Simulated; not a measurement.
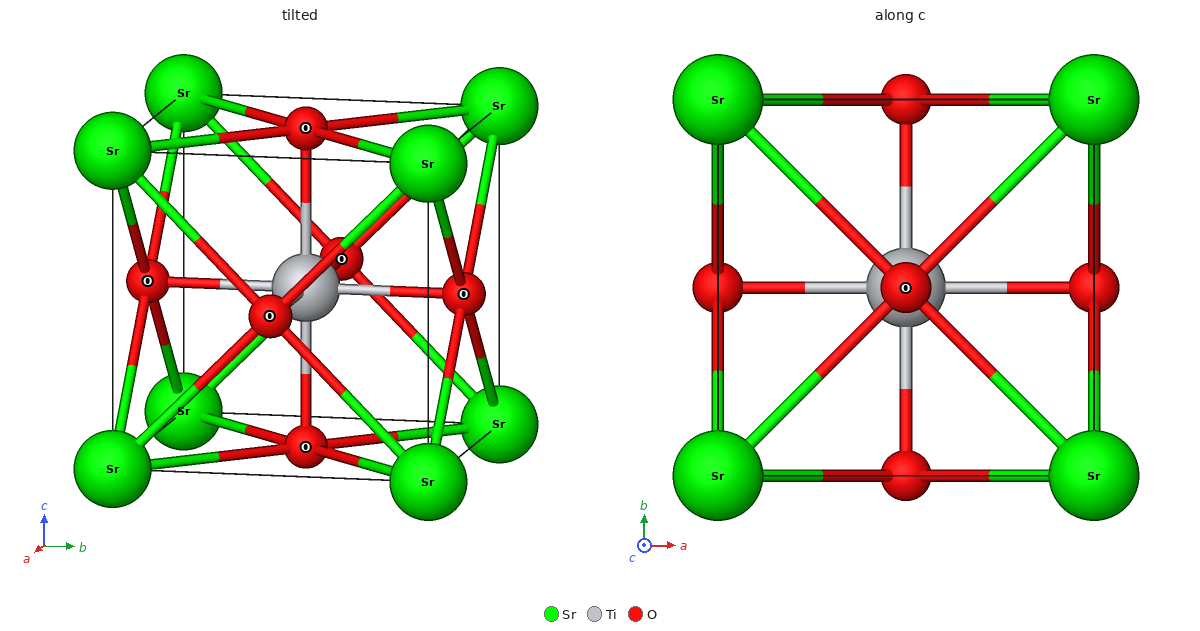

This ball-and-stick model is shown slightly off an axis and along the c axis. The edges of the conventional unit cell are marked.

SrTiO₃, cubic perovskite, space group Pm-3m (No. 221), a = 3.907 Å, b = 3.907 Å, c = 3.907 Å, α = 90.00°, β = 90.00°, γ = 90.00°. Its origin is a structure listed in the Materials Project. Earlier steps of the study may have refined or changed the cell and positions. An electronic-structure calculation with the program was run on it.

This one geometry was computed with an electronic-structure code (DFT, plane waves, PAW) at six levels of theory: LDA, dielectric-dependent PBE0 (fraction 1/eps_inf of PBE), PBE0, HSE06, PBE with spin-orbit coupling and r2SCAN0. It was relaxed beforehand with r2SCAN.

Question: Which level gives the highest pressure at this volume, and what does that say about its equilibrium volume?

Answer: Highest: PBE with spin-orbit coupling (4.1 GPa), which points to the largest equilibrium volume. Lowest, with the smallest volume: LDA (-7.5 GPa). Levels within 0.5 GPa of each other can't be told apart.

Question: How does the band gap change with the level of theory?

Answer: LDA: a gap of 1.78 eV, indirect; PBE with spin-orbit coupling: a gap of 1.87 eV, indirect; dielectric-dependent PBE0 (fraction 1/eps_inf of PBE): a gap of 3.24 eV, indirect; HSE06: a gap of 3.32 eV, indirect; PBE0: a gap of 4.07 eV, indirect; r2SCAN0: a gap of 4.38 eV, indirect.

Question: Collect the results in a table.

Answer:
| level | cutoff (eV) | k-mesh of the run's cell | gap (eV) | pressure (GPa) |
| --- | --- | --- | --- | --- |
| LDA | 420 | 6×6×6 | 1.78 | -7.5 |
| dielectric-dependent PBE0 (fraction 1/eps_inf of PBE) | 420 | 4×4×4 | 3.24 | 0.2 |
| PBE0 | 420 | 4×4×4 | 4.07 | -1.9 |
| HSE06 | 420 | 4×4×4 | 3.32 | -1.7 |
| PBE with spin-orbit coupling | 420 | 6×6×6 | 1.87 | 4.1 |
| r2SCAN0 | 500 | 4×4×4 | 4.38 | -4.0 |

Gaps are taken on the k-mesh, the band path or extra points of each run.

Cost: 6 timed runs behind this (inputs of 5 atoms) took 0.86 to 26 s of wall time each (median 17 s), on 4 threads of Arm Neoverse V1. Among them: LDA single point, 0.86 s; HSE06 single point, 17 s; PBE0 single point, 18 s; r2SCAN0 single point, 25 s. Launch command: `dft run input.yaml --threads 4 --pin off --max-ram 5529MiB --backend cpu --events-out ev --progress --plain --runs-dir out`. Each time covers all that its run computed. The hosts were shared with other jobs. The program was a development build.
